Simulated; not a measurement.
# Calculations on TiRh

## 1. Relaxation

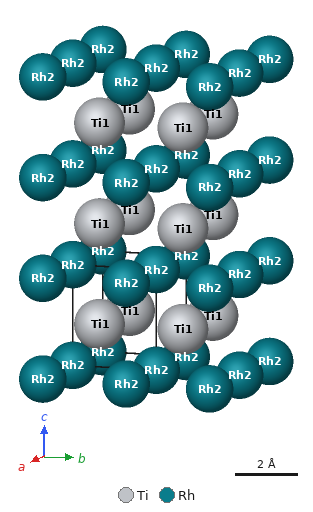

This is the input geometry for a relaxation of solid TiRh (set up in P4/mmm). A spheres-only model of the cell of the calculation, repeated 2 × 2 × 3 with one cell outlined, seen slightly off an axis.

Case: relaxed at 3 GPa.

All numbers below come from DFT PBEsol, scalar-relativistic, plane waves, PAW.

The input:
```yaml
crystal:
  lattice:
    - [2.8989542969, 0.0, 0.0]
    - [0.0, 2.8989542969, 0.0]
    - [0.0, 0.0, 3.3386597512]
  atoms:
    - { symbol: Ti, position: [0.5, 0.5, 0.5] }
    - { symbol: Rh, position: [0.0, 0.0, 0.0] }
basis:
  ecutwfc: 420
kpoints:
  mp_grid: { grid: [14, 14, 12] }
hamiltonian:
  xc: pbesol
scf:
  occupations: { method: gaussian, width: 0.1 }
output:
  forces: true
  stress: true
  eigenvalues: true
relax:
  adjacent_minimum: "off"
  f_tol: 0.008
  max_steps: 50
  cell: { stress_tol: 0.08, p_target: 3.0 }
```

Launched with:
```bash
dft run input.yaml --threads 1 --pin off --max-ram 2560MiB --backend cpu --events-out ev --progress --plain --runs-dir out
```

**Predict the outcome.**

The energy falls by 11.9 meV per cell of the calculation in 2 accepted moves (3 points after the start). With the target pressure of 3 GPa, the enthalpy E + pV changes by −4.1 meV per cell of the calculation. All forces vanish by symmetry, so only the cell relaxes. The pressure goes from 6.30 to 2.95 GPa. At 1 point the geometry stayed and the basis and grid were re-selected for the new cell (energy shift of 0.2 meV per cell of the calculation at most each time). The atoms keep their places relative to the cell (all moves are under 0.005 Å). The volume changes by +1.5 %, with a = b 2.899 → 2.913 Å (+0.5 %), c 3.339 → 3.355 Å (+0.5 %). Some distances before and after: Ti1–Ti1 2.899 → 2.913 Å, Rh2–Rh2 2.899 → 2.913 Å, Ti1–Rh2 2.644 → 2.656 Å. The space group stays P4/mmm (No. 123).

History of the run:

```tsv
step	E − E(0), meV/atom	pressure, GPa	volume, Å³/atom	note
0	0.00	6.30	14.029	
1	-7.40	0.89	14.370	
2	-5.85	2.95	14.235	
3	-5.93	2.95	14.235	same geometry, new basis
```

## 2. Relaxation

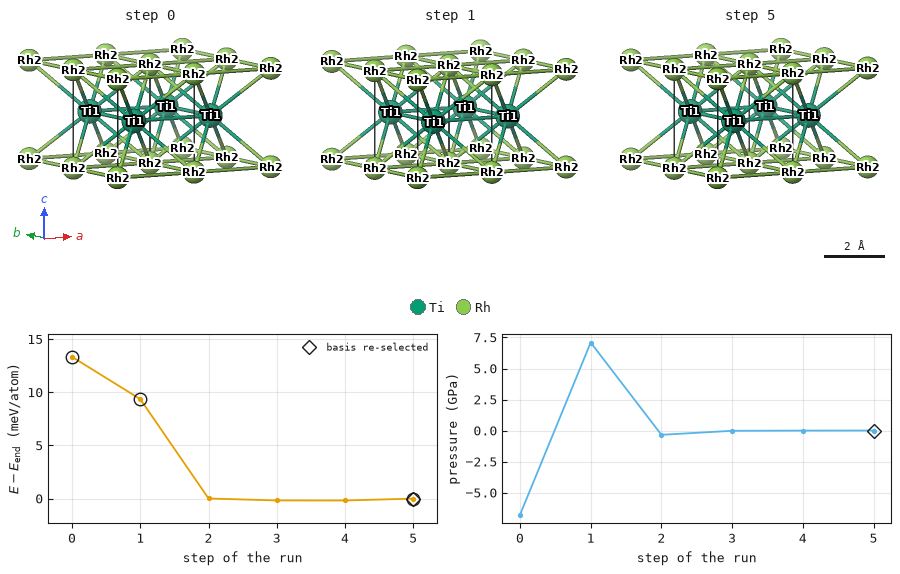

Frames of a relaxation of solid TiRh (set up in P4/mmm), marked on the history of the run. A ball-and-stick model of the cell of the calculation, repeated 2 × 2 × 1 with one cell outlined, seen from a free direction.

The calculation used DFT PBEsol, scalar-relativistic, plane waves, PAW.

The input:
```yaml
crystal:
  lattice:
    - [2.988, 0.0, 0.0]
    - [0.0, 2.988, 0.0]
    - [0.0, 0.0, 3.35]
  atoms:
    - { symbol: Ti, position: [0.5, 0.5, 0.5] }
    - { symbol: Rh, position: [0.0, 0.0, 0.0] }
basis:
  ecutwfc: 420
kpoints:
  mp_grid: { grid: [14, 14, 12] }
hamiltonian:
  xc: pbesol
scf:
  occupations: { method: gaussian, width: 0.1 }
output:
  forces: true
  stress: true
  eigenvalues: true
relax:
  adjacent_minimum: "off"
  f_tol: 0.005
  max_steps: 80
  cell: { stress_tol: 0.05 }
```

Command:
```bash
dft run input.yaml --threads 1 --pin off --max-ram 2560MiB --backend cpu --events-out ev --progress --plain --runs-dir out
```

What happens along the run?

Answer. Over 4 accepted moves (5 points after the start) the energy falls by 13.3 meV per atom. All forces vanish by symmetry, so only the cell relaxes. Pressure: −6.78 GPa at the start and 0.01 GPa at the end. At 1 point the geometry stayed and the basis and grid were re-selected for the new cell (energy shift of 0.2 meV per atom at most each time). The atoms keep their places relative to the cell (all moves are under 0.005 Å). Cell: a = b 2.988 → 2.926 Å (−2.1 %), c 3.350 → 3.370 Å (+0.6 %). Volume −3.5 %. Some distances before and after: Ti1–Ti1 2.988 → 2.926 Å, Rh2–Rh2 2.988 → 2.926 Å, Ti1–Rh2 2.696 → 2.669 Å. The space group stays P4/mmm (No. 123). The run took 38 s on 1 thread of Arm Neoverse V2 (shared host), peak memory 0.42 GiB. From step 0 to 1: volume −6.5 %, energy −4.0 meV per atom. From step 1 to 5: volume +3.2 %, energy −9.4 meV per atom.

## 3. Series

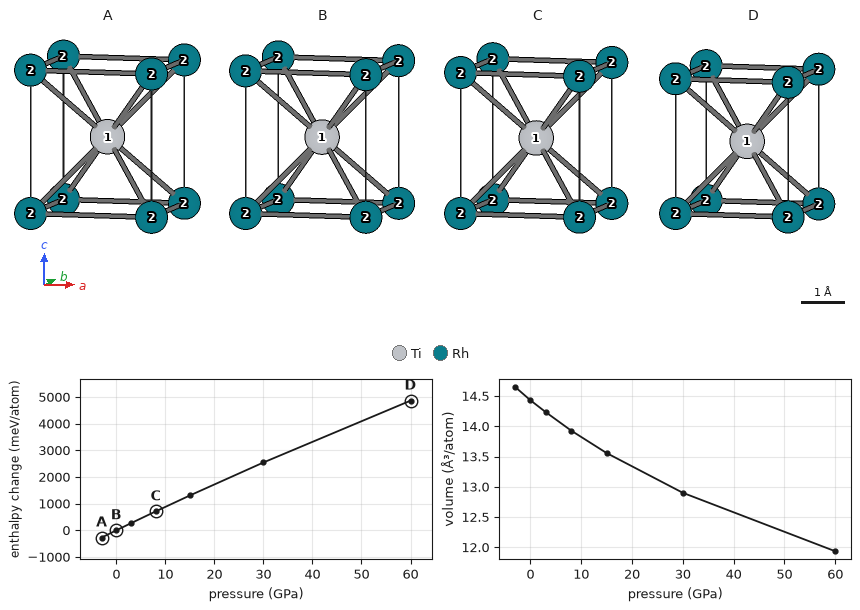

Members of a series of calculations on crystalline TiRh (set up in P4/mmm), marked on the first curve. Style: ball-and-stick. Shown: the cell of the calculation, slightly off an axis.

Computed with DFT PBEsol, scalar-relativistic, plane waves, PAW. (plane-wave cutoff 420 eV; occupations gaussian; smearing width 0.1 eV; no spin polarisation) The k-mesh is chosen for each cell (14×14×12, 16×16×14).

How does the crystal respond to pressure?

The structure is relaxed at several pressures. A (pressure −3.0 GPa): enthalpy change −272 meV/atom, volume 14.65 Å³ per atom. B (pressure 0.0 GPa): enthalpy change 0.0 meV/atom, volume 14.43 Å³ per atom. C (pressure 8.0 GPa): enthalpy change 708 meV/atom, volume 13.93 Å³ per atom. D (pressure 60.0 GPa): enthalpy change 4864 meV/atom, volume 11.94 Å³ per atom. The rest compares A with D. Cell: a = b 2.941 → 2.738 Å (−6.9 %), c 3.387 → 3.184 Å (−6.0 %). Volume −18.5 %. Some distances before and after: Ti–Ti 2.941 → 2.738 Å, Rh–Rh 2.941 → 2.738 Å, Rh–Ti 2.682 → 2.507 Å.
